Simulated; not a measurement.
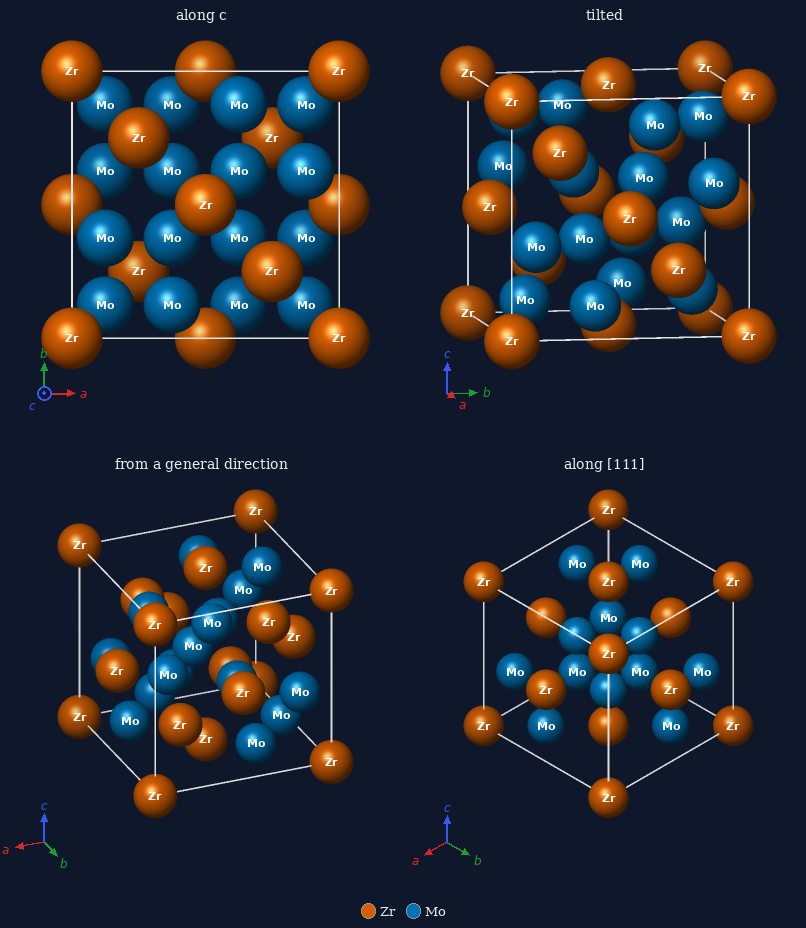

We look at a spheres-only model of the crystal along the c axis, slightly off an axis, from a general direction and along [111]. The parallelepiped is the conventional unit cell.

**What composition does the cell have?**

ZrMo2. The cell holds 8 Zr, 16 Mo, counting shared atoms by their share.

**State the lattice type.**

Face-centred cubic.

**Name the space group.**

Fd-3m (No. 227), with Zr on 8a and Mo on 16d.

**Give the prototype.**

Cubic Laves phase (C15, MgCu₂ type).

The model was built from a structure listed in the Materials Project. Earlier steps of the study may have refined or changed the cell and positions. An electronic-structure calculation with the program was run on it.

At this level of theory the cell isn't at rest (stretched, at -5 GPa), so its distances can differ from those at equilibrium, the more so the softer the solid.

Cost: the PBE+D3(BJ) single point behind this (6 atoms in its input) needed 2.1 s of wall time on one thread of Intel Xeon Platinum 8559C (Emerald Rapids), with a peak memory of 0.5 GiB. The host was shared, and the program was a development build.
